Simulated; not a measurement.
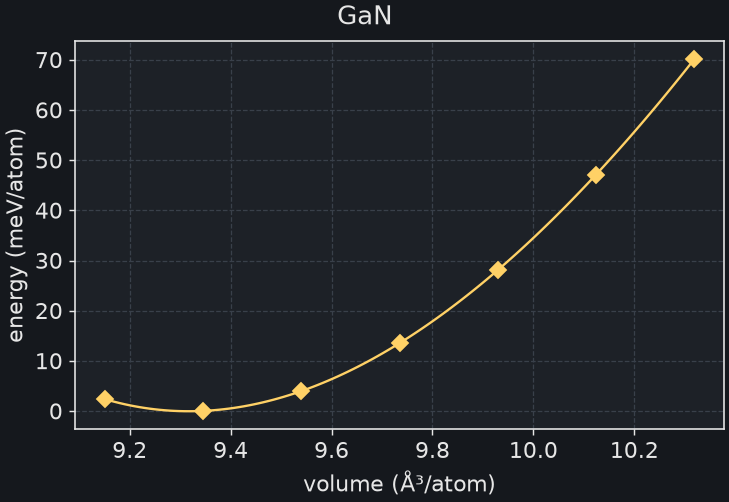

The figure shows the energy against volume for GaN, space group Fm-3m (No. 225).

Cell as given: a = 3.020 Å, b = 3.020 Å, c = 3.020 Å, α = 60.00°, β = 60.00°, γ = 60.00°; 2 atoms.

Calculation: plane-wave DFT, no spin polarisation; energies at scaled volumes of the given cell, shape and fractions fixed, counted from the fit's minimum, third-order Birch-Murnaghan fit. Level: HSE06.

- k mesh: 6×6×6
- occupations: Fermi–Dirac
- smearing width: 0.05 eV
- potentials: built-in PAW
- wave cutoff: 420 eV
- density cutoff: 1680 eV

This calculation gives: equilibrium volume 9.32 Å³/atom and bulk modulus 252 GPa.

Now Ga is replaced by Y on all its sites, which gives YN in the same structure. What happens?

The equilibrium volume rises from 9.32 to 14.55 Å³/atom (+56 %) and the bulk modulus falls from 252 to 172 GPa (−32 %).

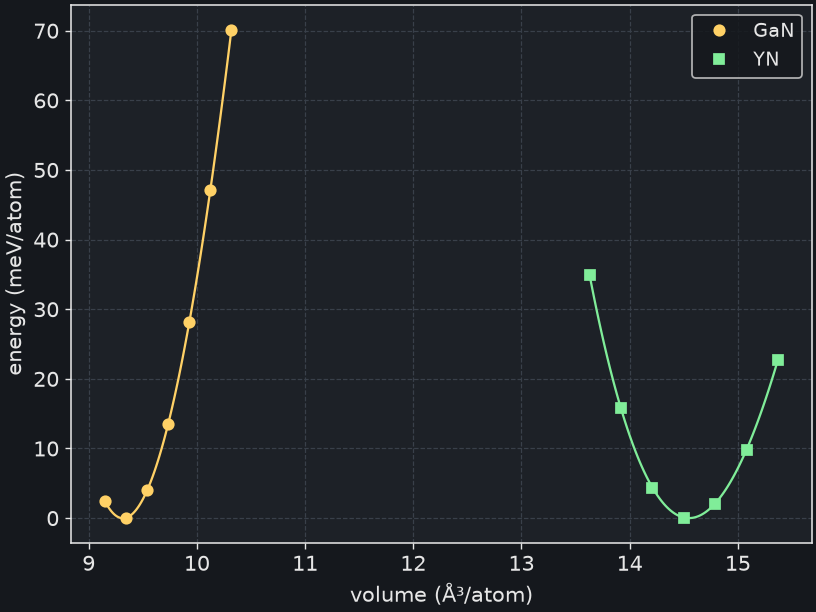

The two results together.

For GaN, limits of the calculation: coarse k mesh.

V0 and the bulk modulus come from third-order Birch–Murnaghan fits.

Of two timed runs behind this (HSE06 equation of state; inputs of 2 atoms), the shorter needed 69 s of wall time and the longer 2.4 min, on 2 threads of AMD EPYC 7R13 (Zen 3). The hosts were shared, so the times are rough. The program was a development build.
